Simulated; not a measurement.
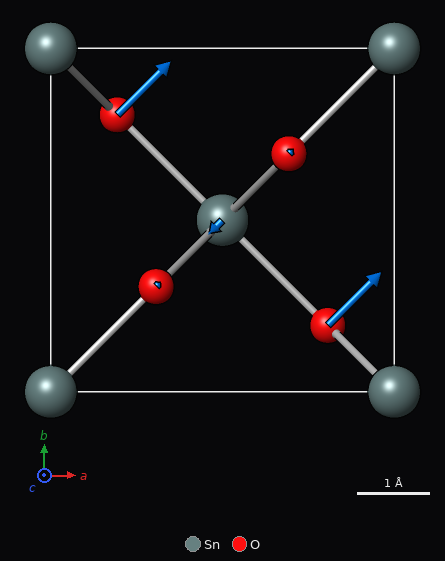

Crystalline SnO$_{2}$ (P4_2/mnm): a normal mode at the zone centre (one arbitrary combination within a set of 2 degenerate modes) is frozen in with the cell fixed, the amplitude being the largest displacement of an atom. The picture shows the reference cell. The blue arrows give the direction of positive displacement. Style: ball-and-stick. Shown: the cell of the calculation, along the c axis.

Method: DFT PBE, scalar-relativistic, plane waves, PAW. Set-up: plane-wave cutoff 420 eV; k-point mesh 6 × 6 × 8; occupations gaussian; smearing width 0.05 eV; no spin polarisation. Energies (free energies at the smearing named) are counted from the relaxed crystal.

The input:
```yaml
crystal:
  lattice:
    - [4.8277050007, 0.0, 0.0]
    - [0.0, 4.8277050007, 0.0]
    - [0.0, 0.0, 3.2379909335]
  atoms:
    - { symbol: Sn, position: [0.0, 0.0, 0.0] }
    - { symbol: Sn, position: [0.5, 0.5, 0.5] }
    - { symbol: O, position: [0.3066050867, 0.3066050867, 0.0] }
    - { symbol: O, position: [0.1933949133, 0.8066050867, 0.5] }
    - { symbol: O, position: [0.6933949133, 0.6933949133, 0.0] }
    - { symbol: O, position: [0.8066050867, 0.1933949133, 0.5] }
basis:
  ecutwfc: 420
kpoints:
  mp_grid: { grid: [6, 6, 8] }
hamiltonian:
  xc: pbe
scf:
  occupations: { method: gaussian, width: 0.05 }
output:
  forces: true
  stress: true
  eigenvalues: true
  write_density: true
  write_potential: true
  elf: true
  volumetric_format: npy
```

Command:
```bash
dft run input.yaml --threads 2 --pin off --max-ram 5120MiB --backend cpu --events-out ev --progress --plain --runs-dir out
```

### Predict the energy profile (the amplitude: −0.120, −0.090, −0.060, −0.030, 0.000, 0.015, 0.030, 0.045, 0.060, 0.075, 0.090, 0.105, 0.120 Å).

```tsv
largest displacement (Å)	energy change (meV/cell)
−0.120	52.3
−0.090	29.3
−0.060	13.0
−0.030	3.2
0.000	0.0
0.015	0.8
0.030	3.2
0.045	7.3
0.060	13.0
0.075	20.3
0.090	29.3
0.105	39.9
0.120	52.3
```

Points that are alike by symmetry were computed once.

The harmonic wavenumber of the mode is 220 cm⁻¹, a stable vibration. The lowest computed point lies at the amplitude 0.00 Å (0.0 meV/cell). The well is symmetric. At the highest point the shortest interatomic distance is 2.06 Å, against 2.09 Å in the reference.

As a plot (hollow markers are points alike by symmetry):

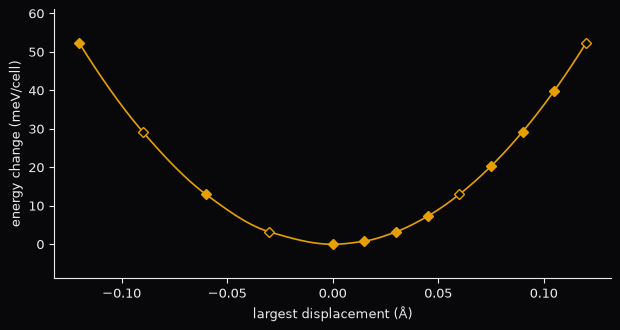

Wall times, where recorded: PBE single point (8 runs, 6 atoms), 6 to 6.3 s each; PBE phonon run, 46 s. They ran on 2 threads of Arm Neoverse V2. This isn't a like-for-like benchmark. The hosts were shared, so the times are rough. The program was a development build.
